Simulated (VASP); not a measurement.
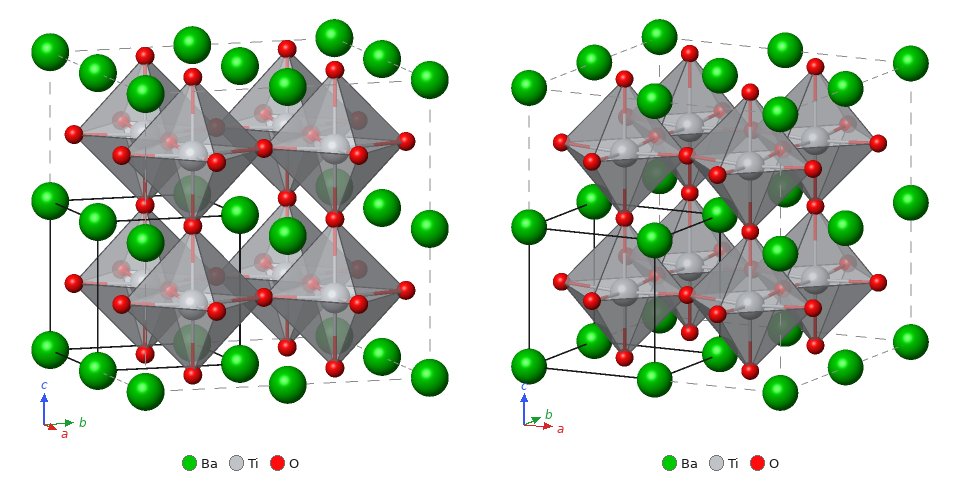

Polyhedra are drawn about Ti (bonds: O–Ti below 2.4 Å); other atoms are plain spheres. Two views of the same piece.

BaTiO3 (space group P4mm, No. 99): an entry of the Crystallography Open Database, as set up for an electronic-structure calculation.

Sharing among the drawn polyhedra:

| site | polyhedron | corner-sharing neighbours | edge-sharing | face-sharing | bond (Å) |
| --- | --- | --- | --- | --- | --- |
| Ti | TiO6 octahedron | 6 | 0 | 0 | 1.89–2.13 |

They form a three-dimensional framework of corner-sharing octahedra.

Time and hardware: the PBEsol single point behind this (5 atoms in its input) took 31 s of wall time on 2 MPI ranks of Intel Xeon Platinum 8488C (Sapphire Rapids). The host was shared, so the time is rough.
